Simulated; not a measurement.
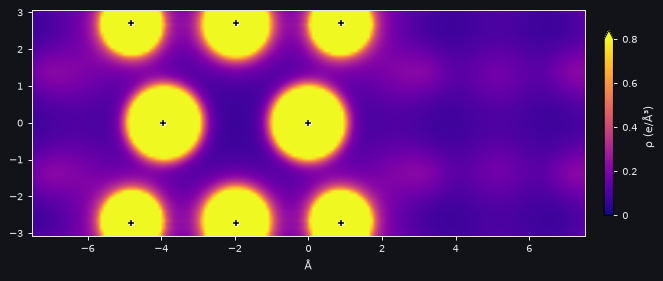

The valence charge density (pseudo) on a plane through atoms (crosses mark nuclei in the plane).

Theory: DFT PBE, scalar-relativistic, plane waves, PAW.

Candidates:
A. LaSi₂Ir₂, a = 8.35 Å, b = 8.35 Å, c = 8.35 Å, α = 103.27°, β = 112.66°, γ = 112.66°. Space group I4/mmm; a generated structure, not necessarily the stable one; computed without spin polarisation.
B. Gd₂InNi₂, a = 3.92 Å, b = 14.33 Å, c = 3.76 Å, α = 90.00°, β = 90.00°, γ = 90.00°. Space group Cmmm; a cell that goes back to a database of computed crystals (as listed there, or changed since), not necessarily the ambient phase; spin-polarised.
C. Yb₃Cu₁₆Ni₄ (cell with a defect), a = 7.00 Å, b = 7.00 Å, c = 7.00 Å, α = 90.00°, β = 90.00°, γ = 90.00°. Computed without spin polarisation; no Hubbard U on the f states and no spin–orbit coupling.

**Which candidate gave the map?**

Candidate B: Gd₂InNi₂ on the (101) plane of the conventional cell, which holds Gd, In and Ni. In–Ni (2.86 Å): ρ at the midpoint is about 0.25 e/Å³. Gd–Ni (2.86 Å): ρ at the midpoint is about 0.22 e/Å³.

Wall times: PBE single point (25 atoms), 5.9 s on 8 threads of Arm Neoverse V2; PBE cell relaxation (5 atoms), 1.9 min on 8 threads of Arm Neoverse V1; PBE relaxation (23 atoms), 5.8 min on 8 threads of Arm Neoverse N1. Each time covers all that its run computed. The hosts were shared with other jobs. The program was a development build.
